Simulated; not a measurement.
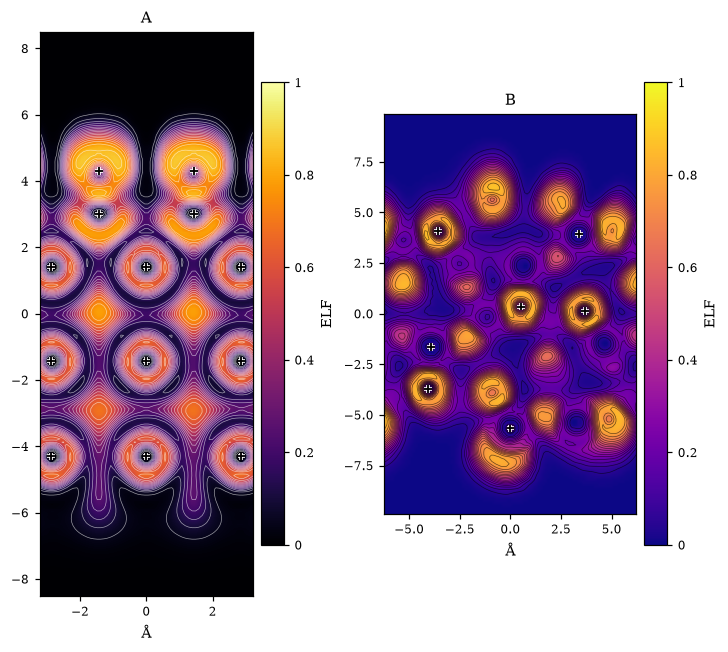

The electron localisation function of 2 systems, each on a plane through atoms (crosses mark nuclei in the plane).

The calculation used DFT PBEsol, scalar-relativistic, plane waves, PAW.

System 1: GaN (slab), the (110) plane of the calculation cell, a cut from vacuum to vacuum. 

```yaml
crystal:
  lattice:
    - [3.18258, 0.00000, 0.00000]
    - [-1.59129, 10.73085, 0.00000]
    - [0.00000, 0.00000, 26.37849]
  atoms:
    - { symbol: Ga, position: [0.50825, 0.01650, 0.29646] }
    - { symbol: Ga, position: [0.14156, 0.28570, 0.28557] }
    - { symbol: N, position: [0.42413, 0.84822, 0.30383] }
    - { symbol: N, position: [0.05402, 0.10805, 0.30997] }
    - { symbol: Ga, position: [0.27483, 0.54961, 0.34647] }
    - { symbol: Ga, position: [0.90625, 0.81246, 0.33974] }
    - { symbol: N, position: [0.18816, 0.37623, 0.35312] }
    - { symbol: N, position: [0.81749, 0.63493, 0.35973] }
    - { symbol: Ga, position: [0.04298, 0.08587, 0.38743] }
    - { symbol: Ga, position: [0.66911, 0.33815, 0.39413] }
    - { symbol: N, position: [0.95525, 0.91042, 0.40391] }
    - { symbol: N, position: [0.58289, 0.16570, 0.41280] }
    - { symbol: Ga, position: [0.81067, 0.62125, 0.43829] }
    - { symbol: Ga, position: [0.43899, 0.87791, 0.44437] }
    - { symbol: N, position: [0.72220, 0.44428, 0.45343] }
    - { symbol: N, position: [0.35028, 0.70048, 0.46125] }
    - { symbol: Ga, position: [0.57639, 0.15269, 0.48878] }
    - { symbol: Ga, position: [0.20352, 0.40694, 0.49513] }
    - { symbol: N, position: [0.48884, 0.97759, 0.50514] }
    - { symbol: N, position: [0.11674, 0.23338, 0.51386] }
    - { symbol: Ga, position: [0.34431, 0.68853, 0.53709] }
    - { symbol: Ga, position: [0.97131, 0.94254, 0.54663] }
    - { symbol: N, position: [0.25617, 0.51224, 0.55421] }
    - { symbol: N, position: [0.88298, 0.76587, 0.56108] }
    - { symbol: Ga, position: [0.11028, 0.22048, 0.59093] }
    - { symbol: Ga, position: [0.73649, 0.47288, 0.59420] }
    - { symbol: N, position: [0.02248, 0.04489, 0.60629] }
    - { symbol: N, position: [0.65100, 0.30192, 0.61482] }
    - { symbol: Ga, position: [0.87987, 0.75965, 0.63794] }
    - { symbol: Ga, position: [0.50321, 0.00634, 0.64913] }
    - { symbol: N, position: [0.79162, 0.58316, 0.65477] }
    - { symbol: N, position: [0.41708, 0.83407, 0.65763] }
    - { symbol: Ga, position: [0.64543, 0.29080, 0.69716] }
    - { symbol: Ga, position: [0.26289, 0.52569, 0.68663] }
    - { symbol: N, position: [0.55933, 0.11866, 0.70269] }
    - { symbol: N, position: [0.18705, 0.37404, 0.71539] }
```

System 2: Ti6CO (slab), the (010) plane of the calculation cell, a cut from vacuum to vacuum. Relaxed with some atoms held in place (force components of up to 0.5 eV/Å remain on those); computed without spin polarisation.

```
Ti C O
1.0
     2.86791    0.00000    0.00000
     0.00000    4.05584    0.00000
     0.00000    0.00000   27.31978
Ti C O
6 1 1
Direct
  0.50000 0.50000 0.31113
  0.00000 0.00000 0.36362
  0.50000 0.50000 0.41611
  0.00000 0.00000 0.46508
  0.50000 0.50000 0.52045
  0.00000 0.00000 0.58571
  0.00000 0.50000 0.57867
  0.00000 0.50000 0.62622
```

**Which map belongs to which system?**

Panel A is system 2, Ti6CO: the plane holds Ti, C and O. C–O (1.30 Å): the ELF peaks at about 0.85 between the atoms. Panel B is system 1, GaN: the plane holds Ga and N.

Timing: of two timed runs behind this (PBEsol relaxation; inputs of 8 to 36 atoms), the shorter took 2.5 min of wall time and the longer 10 min, on 2 to 4 threads of Intel Xeon 6975P-C (Granite Rapids). Launch command of the longer: `dft run input.yaml --threads 4 --pin off --max-ram 10240MiB --backend cpu --events-out ev --progress --plain --runs-dir out`. The hosts were shared, and the program was a development build.
